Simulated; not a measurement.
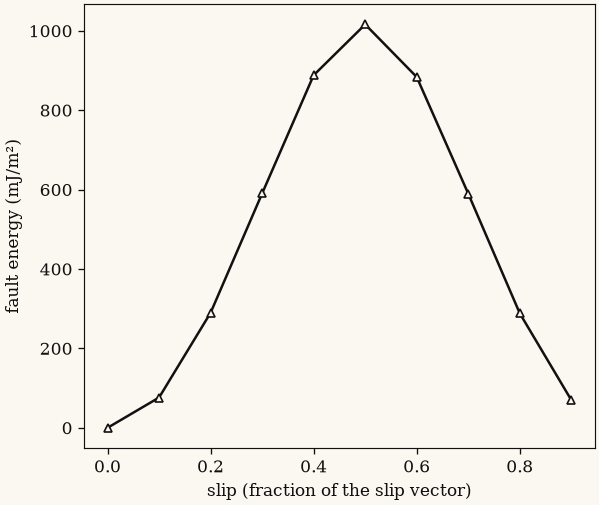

The picture above shows the fault energy against slip for P, space group P4/mmm (No. 123).

The given structure:
```
CELL_PARAMETERS angstrom
-2.43474 0.00000 -0.00524
0.00000 -2.43463 0.00000
-0.01980 0.00000 9.58590
ATOMIC_POSITIONS crystal
P 0.00000 0.00000 0.87500
P 0.00000 0.00000 0.37500
P 0.00000 0.00000 0.12500
P 0.00000 0.00000 0.62500
```

Calculation: rigid slide of a crystal across a plane by tilting cell vector c, one fault a cell, unrelaxed, by plane-wave density functional theory with PAW datasets, free energies less that of the undisturbed cell; scalar-relativistic. Level: PBEsol, no spin polarisation.

```
          setting                                       value
      wave cutoff                                      420 eV
           k mesh                                     24×24×6
      occupations                                    Gaussian
   smearing width                                     0.15 eV
          k shift                      (0, 0, 0) (mesh steps)
            start                                     relaxed
height of the cut               0 (fraction of cell vector c)
      slip vector  (1, 0) (multiples of cell vectors a and b)
```

From this curve and the settings, what does the calculation give for the shear traction at the same points?

The shear traction goes from −0.01 GPa at slip 0.0 to −6.44 GPa at 0.9, not monotonically, with a high of 13.16 GPa at 0.3 and a low of −13.02 GPa at 0.7.

```json
{"slip (fraction of the slip vector)": "0.0", "shear traction (GPa)": "-0.01"}
{"slip (fraction of the slip vector)": "0.1", "shear traction (GPa)": "6.20"}
{"slip (fraction of the slip vector)": "0.2", "shear traction (GPa)": "10.97"}
{"slip (fraction of the slip vector)": "0.3", "shear traction (GPa)": "13.16"}
{"slip (fraction of the slip vector)": "0.4", "shear traction (GPa)": "9.85"}
{"slip (fraction of the slip vector)": "0.5", "shear traction (GPa)": "-0.14"}
{"slip (fraction of the slip vector)": "0.6", "shear traction (GPa)": "-9.86"}
{"slip (fraction of the slip vector)": "0.7", "shear traction (GPa)": "-13.02"}
{"slip (fraction of the slip vector)": "0.8", "shear traction (GPa)": "-11.15"}
{"slip (fraction of the slip vector)": "0.9", "shear traction (GPa)": "-6.44"}
```

Run times: 10 of the runs behind this (PBEsol single point; inputs of 4 atoms) took 21 to 30 s of wall time each (median 24 s), on 2 threads of Intel Xeon Platinum 8259CL (Skylake/Cascade Lake). Launch command: `dft run input.yaml --threads 2 --pin off --max-ram 5120MiB --backend cpu --events-out ev --progress --plain --runs-dir out`. The hosts were shared with other jobs. The program was a development build.
